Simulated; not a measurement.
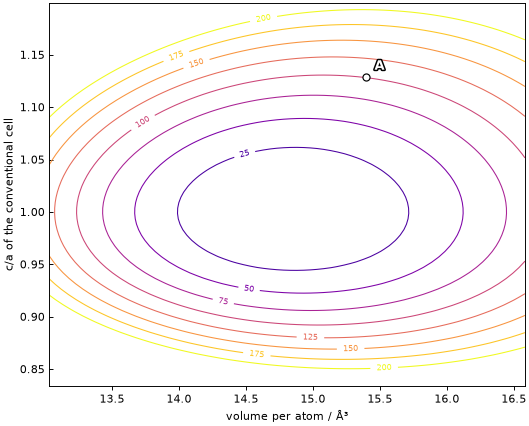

Ti3InC (Pm-3m, No. 221; 5 atoms in the cell). The energy is mapped over volume and the cell's shape. The first coordinate is: volume per atom; the second: c/a of the conventional cell. Nothing is relaxed (symmetry fixes all fractional coordinates). The scan uses a 7 × 7 grid. Points are written as (first, second). Energies: meV/atom, counted from the lowest grid point. These are results of an electronic-structure code, DFT PBEsol, scalar-relativistic, plane waves, PAW, not measurements. Settings: cutoff 520 eV, k-mesh 10×10×10, gaussian smearing 0.15 eV, no spin polarisation.

In the figure: contour lines labelled in meV/atom (none above 200), the point A. Between grid points the surface is interpolated.

Is A at rest? If not, where is it pushed?

Answer. A, at (15.40 Å³, 1.129), is not a stationary point. The computed force is 20 meV/atom for each Å³ towards smaller values of volume per atom and 1300 meV/atom for each unit towards smaller values of c/a of the conventional cell.

Run time: the run behind this (5 atoms in its input) took 17 min on 2 threads of Arm Neoverse N1. Command: `dft run input.yaml --threads 2 --pin off --max-ram 4096MiB --backend cpu --events-out ev --progress --plain --runs-dir out`. The host was shared with other jobs. The program was a development build.
